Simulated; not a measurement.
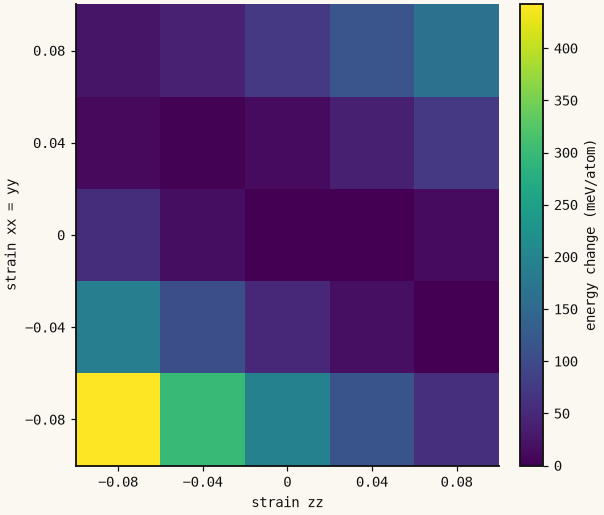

The picture above shows the map of the energy change over strain zz and strain xx = yy.

Computed with an electronic-structure code: biaxial strain in the xy plane and strain along z of a crystal, fractional coordinates fixed, by plane-wave density functional theory with PAW datasets, free energies less that of the undisturbed cell, pressure positive in compression. Level: PBE, no spin polarisation.

### For which of these solids was it computed?
A. Al, Fm-3m (No. 225), 16.6 Å³/atom
B. ZnCu, Pm-3m (No. 221), 12.8 Å³/atom
C. Au, Fm-3m (No. 225), 17.1 Å³/atom

B, ZnCu: energy change from 0 meV/atom to 442 meV/atom. The others give: Au, energy change from −18 meV/atom to 1012 meV/atom; Al, energy change from 0 meV/atom to 293 meV/atom.

For Al, limits of the calculation: reference crystal is not relaxed.

For Au, limits of the calculation: reference crystal is not relaxed.

For ZnCu, limits of the calculation: reference crystal is not relaxed.

Time and hardware: 73 of the runs behind this (PBE single point) took 1.5 to 18 s of wall time each (median 6.7 s), on one thread of Arm Neoverse V1 or Intel Xeon Platinum 8488C (Sapphire Rapids). The hosts were shared with other jobs. The program was a development build.
